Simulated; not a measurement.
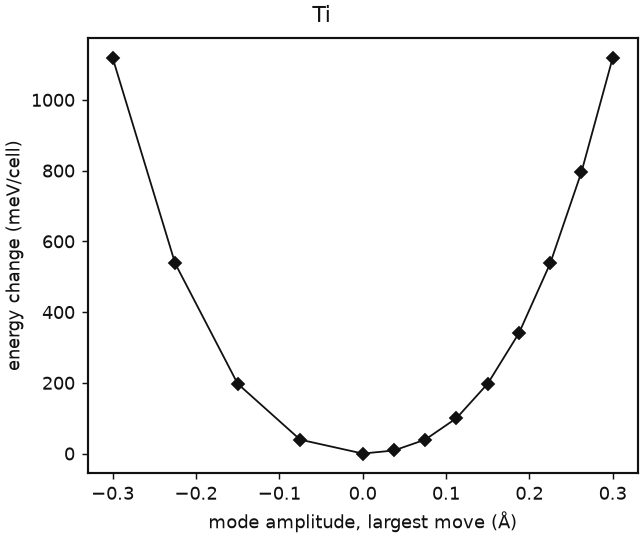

Computed with an electronic-structure code: a normal mode of the cell frozen into a crystal at growing amplitude, by plane-wave density functional theory with PAW datasets, free energies less that of the undisturbed cell; scalar-relativistic. Level: PBEsol, no spin polarisation.

- wave cutoff: 420 eV
- k mesh: 24×24×24
- occupations: Gaussian
- smearing width: 0.15 eV
- k shift: (0, 0, 0) (mesh steps)
- start: relaxed

Structure:
```yaml
crystal:
  lattice:
    - [0.00000, -2.02792, -2.02792]
    - [-2.02792, 0.00000, -2.02792]
    - [2.02792, 2.02792, -4.05584]
  atoms:
    - { symbol: Ti, position: [0.50000, 0.50000, 0.50000] }
    - { symbol: Ti, position: [0.00000, 0.00000, 0.00000] }
```

Displacement pattern for amplitude 1 (x, y, z for each atom, in the order of the cell):
```json
{"atom": "Ti1", "x": "-0.58", "y": "-0.58", "z": "0.58"}
{"atom": "Ti2", "x": "0.58", "y": "0.58", "z": "-0.58"}
```

Figure. Energy change against mode amplitude for Ti, space group Fm-3m (No. 225).

The points at mode amplitude −0.225, −0.075, 0.15 and 0.3 follow from computed ones by symmetry.

The energy rises on both sides of the starting structure, which is therefore a minimum along this path. The energy change is 1119.0 meV/cell at mode amplitude −0.3000 Å and 1119.0 meV/cell at 0.3000 Å; the lowest computed point is at mode amplitude 0.0000 Å (0.0 meV/cell), and no other minimum shows. The phonon wavenumber is 178 cm⁻¹.

Timing: 9 of the runs behind this (PBEsol single point; inputs of 2 atoms) took 5.3 to 7.4 s of wall time each (median 6.1 s), on 2 threads of AMD EPYC 9R45 (Zen 5). Launch command: `dft run input.yaml --threads 2 --pin off --max-ram 5120MiB --backend cpu --events-out ev --progress --plain --runs-dir out`. The hosts were shared, so the times are rough. The program was a development build.
